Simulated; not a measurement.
Run report: BaThF₆, density-of-states calculation (part 1 of 2)

BaThF₆ (P-6m2, 8 atoms in the cell), computed with DFT PBE+U by linear response, scalar-relativistic, plane waves, PAW, no spin polarisation.

The structure derives from a Materials Project entry. It belongs to a series of runs on one base structure; here: U by self-consistent. Figures and captions count atoms from 1; the log counts them from 0 in places.

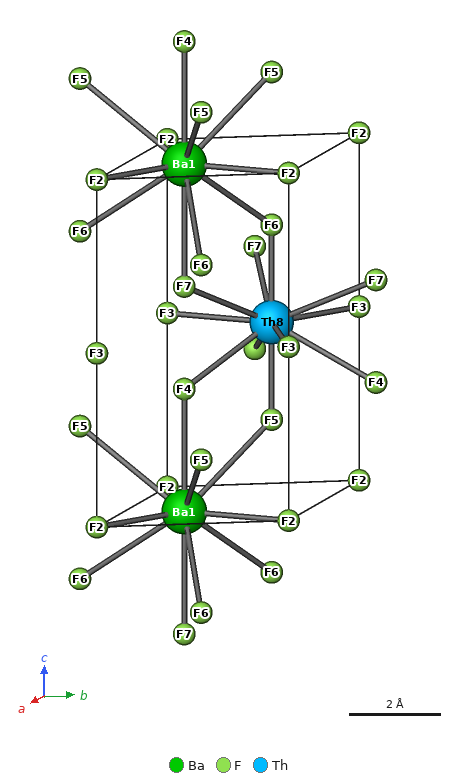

**Figure 1.** The input geometry (ball-and-stick view of the cell of the calculation, seen slightly off an axis; bonded neighbours outside the cell are drawn too; atoms are numbered from 1 in the order of the input).

### Summary

- outcome: converged
- space group (tolerance 0.01 Å): P-6m2 (187)
- electrons treated: 64
- free energy: −24047.6757 eV
- Fermi energy: 8.498 eV
- gap on the k-point mesh: 6.00 eV
- pressure: 0.99 GPa
- largest force (length of the vector): 0.274 eV/Å
- hardware: 8 threads of Arm Neoverse V1, 24 GiB of memory available, shared host
- wall time: 60 s (CPU time 7.5 min)
- peak memory: 1 GiB

Warnings of the run: the SCF threshold is looser than advised for the printed stress. Spin–orbit coupling is left out, which matters for Th.

### Input file
```yaml
crystal:
  lattice:
    - [4.2717577191, 0.0, 0.0]
    - [-2.1358788596, 3.6994507035, 0.0]
    - [0.0, 0.0, 7.8526623555]
  atoms:
    - { symbol: Ba, position: [0.6666666667, 0.3333333333, 0.0] }
    - { symbol: F, position: [0.0, 0.0, 0.0] }
    - { symbol: F, position: [0.0, 0.0, 0.5] }
    - { symbol: F, position: [0.6666666667, 0.3333333333, 0.3524865355] }
    - { symbol: F, position: [0.3333333333, 0.6666666667, 0.219761916] }
    - { symbol: F, position: [0.3333333333, 0.6666666667, 0.780238084] }
    - { symbol: F, position: [0.6666666667, 0.3333333333, 0.6475134645] }
    - { symbol: Th, position: [0.3333333333, 0.6666666667, 0.5] }
basis:
  ecutwfc: 420
  ecutrho_ratio: 4
kpoints:
  mp_grid: { grid: [6, 6, 4] }
hamiltonian:
  xc: pbe
  hubbard:
    sites: [{ species: Th, l: f, u_eff: self-consistent }]
    lr: { qmesh: [2, 2, 1], max_cycles: 8 }
scf:
  occupations: { method: gaussian, width: 0.05 }
output:
  forces: true
  stress: true
  eigenvalues: true
  populations: true
  hubbard: { sites: [{ species: Th, l: f }] }
  dos: { projected: true, de: 0.02 }
  write_density: true
  write_potential: true
  elf: true
  volumetric_format: npy
```

Launch command:
```bash
dft run input.yaml --threads 8 --pin off --max-ram 12288MiB --backend cpu --events-out ev --progress --plain --runs-dir out
```

### What the program printed
```
Warning: output.stress: scf.convergence.dr2_threshold = 1e-7 eV (the SCF's general default) is looser than the 8e-10 eV advised for a printed stress (1e-10 eV for each atom of the cell: 8). What an SCF threshold leaves in a stress goes as its square root, and in the free energy as the threshold itself, and one threshold admits the most on a small cell: of the crystals measured, under no hybrid functional and no lock of the moments, on runs that ended without the residual-converged pass, on stresses that held no estimate of that error, the worst erred by over 100 MPa in a component at 1e-7 eV an atom and by under 5 at 1e-10. Set scf.convergence.dr2_threshold to 8e-10 eV or tighter. The threshold is an SCF's pass mark: one that does not reach it within its budget of iterations ends unconverged, or closes short of it on a stop that the run arms, and scf.convergence.dr2_threshold's page says what that costs each kind of run
Ba: projections on atomic orbitals take those of the free atom [Kr 4d10] 5s2 5p6 6s2, of charge +0.00 (hamiltonian.pseudopotentials.projection_atoms); the dataset's partial waves leave at most 9.7e-6 of an orbital's norm unspanned inside its sphere
F: projections on atomic orbitals take those of the free atom [He] 2s2 2p5, of charge +0.00 (hamiltonian.pseudopotentials.projection_atoms); the dataset's partial waves leave at most 1.6e-8 of an orbital's norm unspanned inside its sphere
Th: projections on atomic orbitals take those of the free atom [Xe 4f14 5d10] 5f0 6s2 6p6 6d2 7s2, of charge +0.00 (hamiltonian.pseudopotentials.projection_atoms); the dataset's partial waves leave at most 9.8e-5 of an orbital's norm unspanned inside its sphere
Engine: dft, aarch64-unknown-linux-gnu
Pseudopotentials: kind: paw
Pseudopotential: Ba, paw, valence charge 10, recommended cutoff 420 eV (normal), Ba.paw
Pseudopotential: F, paw, valence charge 7, recommended cutoff 420 eV (normal), F.paw
Pseudopotential: Th, paw, valence charge 12, recommended cutoff 420 eV (normal), Th.paw
Functional definition: PBE
  parameter kappa = 0.804
  parameter beta = 0.06672455060314922
  exchange = pbe_x(kappa = kappa, mu = beta*pi^2/3)
  correlation = pbe_c(beta = beta)
davidson cushion auto → off  (block headroom 8 ≥ Hubbard manifold empty extent 7; pin scf.eigensolver.cushion to override)
LR-U cycle 1: input U_eff = [0.000] eV
Crystal: 8 atoms, lattice volume = 124.097 Å³
Basis set: ecut = 420 eV, 2397 PW (Γ), exchange–correlation on 60×60×108 points (8 copies of the dense FFT grid, shifted against one another)
Bands: 40, of which v1, the nominal top of the filled ones, is band 32 counted from 1 (31 counted from 0)
Symmetry: 12 space group operations
Space group: P-6m2 (ITA 187), of the structure as read, at distance tolerance 5.0e-5 Å
k-points: 21 of 144 (time reversal used)
Non-local potential: Ba, projectors of the file, l = 0: 3, l = 1: 2, l = 2: 2, l = 3: 2
Non-local potential: F, projectors of the file, l = 0: 2, l = 1: 2, l = 2: 1
Non-local potential: Th, projectors of the file, l = 0: 3, l = 1: 2, l = 2: 2, l = 3: 3
PAW form: soft (Blöchl's): semilocal exchange-correlation on the pseudo side does not see the compensation charge
PAW one-centre angular grid: Ba, 194 points (default); XC on 64 Gauss nodes
PAW one-centre angular grid: F, 110 points (default); XC on 64 Gauss nodes
PAW one-centre angular grid: Th, 590 points (default); XC on 64 Gauss nodes
Initial density: superposition of atomic densities (chi_scale 0.1, normalization cell, long waves of neutral atoms under a Hubbard term (reshape's long-wave potential 0.26 eV rms, cloud 2.72 Å wide))
Initial wavefunctions: pseudopotential atomic-orbital guess
Functional: x = pbe(κ = 0.804, μ = 0.2195149727645171), c = pbe(β = 0.06672455060314922)
iter 1 solved again at ethr=2.16e-2 eV; its pass at ethr=1.00e-1 eV (dr2=1.39e1 eV) is discarded
SCF iter   1: F=—  HF=-24052.557700 eV  |F-HF|=—  |Δ(HF+E_count)|=         —  Δρ=1.07e-1  dr2=1.45e1  ethr=2.16e-2  ⟨swp⟩=7.5  Hψ=4256  notcnv=1
preconditioner: auto → Resta (q_TF=auto, 2.443 Å⁻¹)  ε∞=5.7  [insulator: Δε(μ)=2.591 eV  Ē_g=11.898 eV  σ=0.050 eV  W_gap=1.00  n_scr=36 (ndim 8)  ℏωp=25.8 eV  f_vac=0.001  D(μ)=0.00/eV (n_scr^D=0)  ε∞_Penn≈5.7]
SCF iter   2: F=—  HF=-24049.495721 eV  |F-HF|=—  |Δ(HF+E_count)|=    3.06e0  Δρ=4.10e-2  dr2=3.05e0  ethr=2.16e-2  ⟨swp⟩=4.6  Hψ=2193  notcnv=0  defer=8
SCF iter   3: F=—  HF=-24048.934203 eV  |F-HF|=—  |Δ(HF+E_count)|=   5.62e-1  Δρ=1.82e-2  dr2=1.38e0  ethr=4.76e-3  ⟨swp⟩=3.6  Hψ=1745  notcnv=0  defer=15
SCF iter   4: F=—  HF=-24048.482480 eV  |F-HF|=—  |Δ(HF+E_count)|=   4.52e-1  Δρ=9.60e-3  dr2=1.51e-1  ethr=2.15e-3  ⟨swp⟩=4.7  Hψ=2186  notcnv=0  defer=24
SCF iter   5: F=—  HF=-24048.454526 eV  |F-HF|=—  |Δ(HF+E_count)|=   2.80e-2  Δρ=2.94e-3  dr2=1.86e-2  ethr=2.36e-4  ⟨swp⟩=5.8  Hψ=2318  notcnv=0  defer=20
SCF iter   6: F=—  HF=-24048.457199 eV  |F-HF|=—  |Δ(HF+E_count)|=   2.67e-3  Δρ=3.55e-3  dr2=9.24e-3  ethr=2.91e-5  ⟨swp⟩=5.0  Hψ=2633  notcnv=0  defer=15
iter 7 solved again at ethr=1.12e-6 eV; its pass at ethr=1.44e-5 eV (dr2=7.18e-4 eV) is discarded
SCF iter   7: F=—  HF=-24048.455172 eV  |F-HF|=—  |Δ(HF+E_count)|=   2.03e-3  Δρ=7.08e-4  dr2=7.09e-4  ethr=1.12e-6  ⟨swp⟩=3.8  Hψ=3647  notcnv=0  defer=7
SCF iter   8: F=—  HF=-24048.455320 eV  |F-HF|=—  |Δ(HF+E_count)|=   1.48e-4  Δρ=2.76e-4  dr2=6.49e-5  ethr=1.11e-6  ⟨swp⟩=4.3  Hψ=1886  notcnv=0  defer=6
SCF iter   9: F=—  HF=-24048.455326 eV  |F-HF|=—  |Δ(HF+E_count)|=   6.39e-6  Δρ=1.52e-4  dr2=2.14e-5  ethr=1.01e-7  ⟨swp⟩=4.3  Hψ=2188  notcnv=0  defer=5
SCF iter  10: F=—  HF=-24048.455326 eV  |F-HF|=—  |Δ(HF+E_count)|=   1.85e-7  Δρ=2.79e-5  dr2=1.06e-6  ethr=3.34e-8  ⟨swp⟩=4.2  Hψ=1925  notcnv=0  defer=4
SCF iter  11: F=—  HF=-24048.455327 eV  |F-HF|=—  |Δ(HF+E_count)|=   1.03e-6  Δρ=1.79e-5  dr2=2.76e-7  ethr=1.66e-9  ⟨swp⟩=4.3  Hψ=2454  notcnv=0  defer=4
SCF iter  12: F=—  HF=-24048.455327 eV  |F-HF|=—  |Δ(HF+E_count)|=   7.51e-9  Δρ=9.15e-6  dr2=6.61e-8  ethr=4.31e-10  ⟨swp⟩=4.2  Hψ=1997  notcnv=0  defer=4
SCF iter  13: F=—  HF=-24048.455327 eV  |F-HF|=—  |Δ(HF+E_count)|=   6.82e-9  Δρ=2.13e-6  dr2=6.09e-9  ethr=1.03e-10  ⟨swp⟩=4.1  Hψ=1962  notcnv=0  defer=4
SCF iter  14: F=—  HF=-24048.455327 eV  |F-HF|=—  |Δ(HF+E_count)|=   3.50e-9  Δρ=6.28e-7  dr2=6.56e-10  ethr=9.52e-12  ⟨swp⟩=4.1  Hψ=2051  notcnv=0  defer=2
SCF iter  15: F=—  HF=-24048.455327 eV  |F-HF|=—  |Δ(HF+E_count)|=  5.31e-10  Δρ=5.89e-7  dr2=2.60e-10  ethr=1.03e-12  ⟨swp⟩=4.1  Hψ=2222  notcnv=0  defer=2
SCF iter  16: F=—  HF=-24048.455327 eV  |F-HF|=—  |Δ(HF+E_count)|=  3.64e-11  Δρ=1.24e-7  dr2=1.68e-11  ethr=1.00e-12  ⟨swp⟩=4.6  Hψ=1710  notcnv=0
SCF iter  17: F=-24048.455327 eV  HF=-24048.455327 eV  |F-HF|=7.28e-12  |Δ(HF+E_count)|=  1.46e-11  Δρ=2.92e-8  dr2=1.19e-12  ethr=1.00e-12  ⟨swp⟩=2.0  Hψ=1512  notcnv=0
SCF 1 converged in 17 iterations: F = -24048.455327 eV  dr2 = 1.19e-12
  greatest PAW one-centre occupation: 0.979 electrons in one spin orbital (limit 2), on the Th atom at site 7 (counted from 0), in its partial waves of l = 0
NSCF: frozen V_eff on 21 k-points
NSCF: frozen V_eff on 78 k-points
DFPT response loops at q = (0, -0.5, 0) (fractional): preconditioner auto → Resta (q_TF=auto, 2.443 Å⁻¹)  ε∞=3.4 (no band partly filled); β = 1.00, the filter's whole step (`scf.mixing.beta` (0.50) is not read by the response loops at its default; to damp them type it under 1.00, their step now; it binds the ground state too); Broyden in place of MSR1
NSCF: frozen V_eff on 21 k-points
DFPT response loops at q = (0, 0, 0) (fractional): mixed as the last ones told, above
LR-U cycle 1: largest |computed − input| of the U and V asked for = 3.1439 eV
LR-U cycle 2: input U_eff = [3.144] eV
Initial density: handed on by an earlier stage of this run
Initial wavefunctions: pseudopotential atomic-orbital guess (no wavefunctions were taken with the density)
iter 1 solved again at ethr=2.40e-4 eV; its pass at ethr=1.00e-1 eV (dr2=1.53e-1 eV) is discarded
SCF iter   1: F=—  HF=-24047.643363 eV  |F-HF|=—  |Δ(HF+E_count)|=         —  Δρ=6.65e-3  dr2=9.00e-2  ethr=2.40e-4  ⟨swp⟩=10.4  Hψ=6199  notcnv=3
preconditioner: auto → Resta (q_TF=auto, 2.443 Å⁻¹)  ε∞=4.1  [insulator: Δε(μ)=6.579 eV  Ē_g=14.938 eV  σ=0.050 eV  W_gap=1.00  n_scr=36 (ndim 8)  ℏωp=26.2 eV  f_vac=0.078  D(μ)=0.00/eV (n_scr^D=0)  ε∞_Penn≈4.1]
SCF iter   2: F=—  HF=-24047.621327 eV  |F-HF|=—  |Δ(HF+E_count)|=   2.20e-2  Δρ=2.88e-3  dr2=1.19e-2  ethr=1.41e-4  ⟨swp⟩=6.0  Hψ=2332  notcnv=0  defer=7
SCF iter   3: F=—  HF=-24047.617546 eV  |F-HF|=—  |Δ(HF+E_count)|=   3.78e-3  Δρ=8.72e-4  dr2=2.95e-3  ethr=1.86e-5  ⟨swp⟩=6.6  Hψ=2249  notcnv=0  defer=20
iter 4 solved again at ethr=1.67e-7 eV; its pass at ethr=4.61e-6 eV (dr2=1.07e-4 eV) is discarded
SCF iter   4: F=—  HF=-24047.616504 eV  |F-HF|=—  |Δ(HF+E_count)|=   1.04e-3  Δρ=3.08e-4  dr2=1.07e-4  ethr=1.67e-7  ⟨swp⟩=4.4  Hψ=4200  notcnv=0  defer=2
SCF iter   5: F=—  HF=-24047.616495 eV  |F-HF|=—  |Δ(HF+E_count)|=   9.26e-6  Δρ=2.31e-4  dr2=4.88e-5  ethr=1.67e-7  ⟨swp⟩=3.2  Hψ=1963  notcnv=0  defer=1
SCF iter   6: F=—  HF=-24047.616482 eV  |F-HF|=—  |Δ(HF+E_count)|=   1.24e-5  Δρ=3.47e-5  dr2=3.87e-6  ethr=7.63e-8  ⟨swp⟩=3.7  Hψ=1910  notcnv=0  defer=1
SCF iter   7: F=—  HF=-24047.616482 eV  |F-HF|=—  |Δ(HF+E_count)|=   6.35e-8  Δρ=2.64e-5  dr2=5.21e-7  ethr=6.04e-9  ⟨swp⟩=4.2  Hψ=2260  notcnv=0
SCF iter   8: F=—  HF=-24047.616482 eV  |F-HF|=—  |Δ(HF+E_count)|=   7.17e-8  Δρ=1.63e-5  dr2=1.95e-7  ethr=8.13e-10  ⟨swp⟩=4.0  Hψ=2151  notcnv=0
SCF iter   9: F=—  HF=-24047.616482 eV  |F-HF|=—  |Δ(HF+E_count)|=   3.67e-8  Δρ=3.57e-6  dr2=1.31e-8  ethr=3.05e-10  ⟨swp⟩=4.0  Hψ=2005  notcnv=0
SCF iter  10: F=—  HF=-24047.616482 eV  |F-HF|=—  |Δ(HF+E_count)|=   7.68e-9  Δρ=1.13e-6  dr2=1.37e-9  ethr=2.04e-11  ⟨swp⟩=4.0  Hψ=2014  notcnv=0
SCF iter  11: F=—  HF=-24047.616482 eV  |F-HF|=—  |Δ(HF+E_count)|=  3.13e-10  Δρ=3.65e-7  dr2=1.12e-10  ethr=2.13e-12  ⟨swp⟩=4.1  Hψ=2020  notcnv=0
SCF iter  12: F=—  HF=-24047.616482 eV  |F-HF|=—  |Δ(HF+E_count)|=  1.82e-11  Δρ=2.16e-7  dr2=3.54e-11  ethr=1.00e-12  ⟨swp⟩=3.4  Hψ=1633  notcnv=0
SCF iter  13: F=-24047.616482 eV  HF=-24047.616482 eV  |F-HF|=0.00e0  |Δ(HF+E_count)|=  7.28e-12  Δρ=6.69e-8  dr2=4.73e-12  ethr=1.00e-12  ⟨swp⟩=2.0  Hψ=1512  notcnv=0
SCF 2 converged in 13 iterations: F = -24047.616482 eV  dr2 = 4.73e-12
  greatest PAW one-centre occupation: 0.980 electrons in one spin orbital (limit 2), on the Th atom at site 7 (counted from 0), in its partial waves of l = 0
NSCF: frozen V_eff on 21 k-points
NSCF: frozen V_eff on 78 k-points
DFPT response loops at q = (0, -0.5, 0) (fractional): preconditioner auto → none (the input reference at scf.mixing.eps_inf says where Resta's filter doesn't serve); β = 0.50; Broyden in place of MSR1
NSCF: frozen V_eff on 21 k-points
DFPT response loops at q = (0, 0, 0) (fractional): preconditioner auto → Resta (q_TF=auto, 2.443 Å⁻¹)  ε∞=3.1 (no band partly filled); β = 1.00, the filter's whole step (`scf.mixing.beta` (0.50) is not read by the response loops at its default; to damp them type it under 1.00, their step now; it binds the ground state too); Broyden in place of MSR1
LR-U cycle 2: largest |computed − input| of the U and V asked for = 0.2680 eV
LR-U cycle 3: input U_eff = [2.876] eV
iter 1 solved again at ethr=4.31e-5 eV; its pass at ethr=1.00e-1 eV (dr2=2.76e-2 eV) is discarded
```
